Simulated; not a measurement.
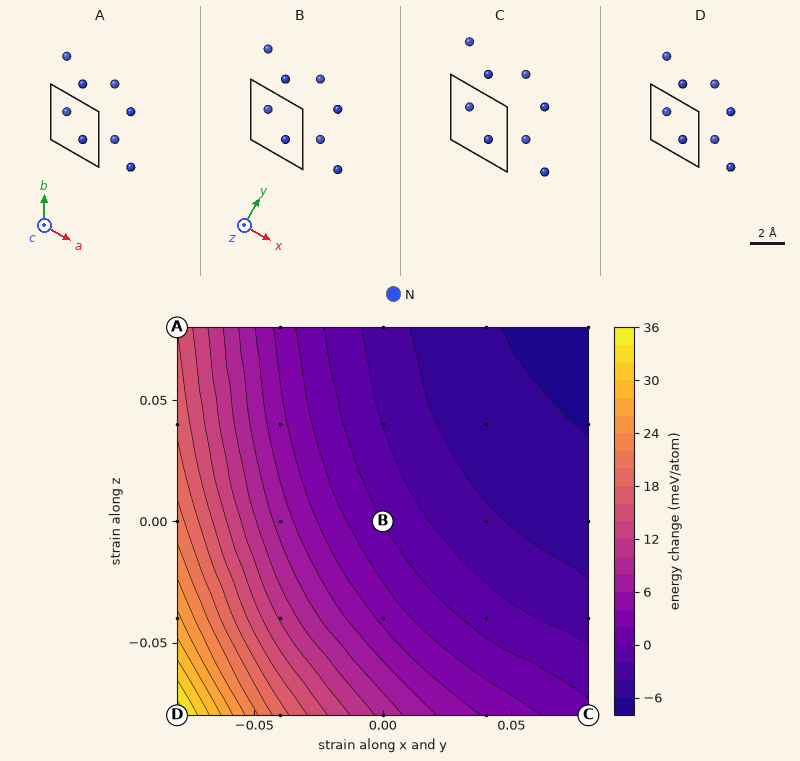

Solid N (P6_3/mmc): the cell is strained equally along x and y and separately along z, with the atoms kept at their fractional coordinates. x, y and z are the Cartesian axes of the input. The map is interpolated between the computed points (dots). The lettered frames are marked on it. Style: ball-and-stick. Shown: the cell of the calculation, repeated 2 × 2 × 1 with one cell outlined, along the c axis.

Theory: DFT r2SCAN, scalar-relativistic, plane waves, PAW. (plane-wave cutoff 500 eV; k-point mesh 6 × 6 × 4; occupations gaussian; smearing width 0.05 eV; collinear spin). Energies (free energies at the smearing named) are counted from the cell as listed in its source, which wasn't relaxed.

> Describe the energy landscape.

In pairs of (strain along x and y; strain along z): the lowest computed point lies at (0.080, 0.080) (−6.5 meV/atom), the highest at (−0.080, −0.080) (35.4 meV/atom). It lies on the edge of the grid, so the true minimum may be outside the range scanned. The pressure runs from 0.0 GPa at (0.080, 0.080) to 1.5 GPa at (−0.080, −0.080). The frames lie at A (−0.080, 0.080): 16.0 meV/atom, B (0.000, 0.000): 0.0 meV/atom, C (0.080, −0.080): 0.6 meV/atom, D (−0.080, −0.080): 35.4 meV/atom.

Limits of the set-up: without a dispersion correction the spacing of layers or molecules that only dispersion holds together is unreliable.

Timing: 25 of the runs behind this (r2SCAN single point; inputs of 2 atoms) needed 8.6 to 14 s of wall time each (median 11 s), on one thread of Arm Neoverse V1. Launch command: `dft run input.yaml --threads 1 --pin off --max-ram 2560MiB --backend cpu --events-out ev --progress --plain --runs-dir out`. The hosts were shared, and the program was a development build.
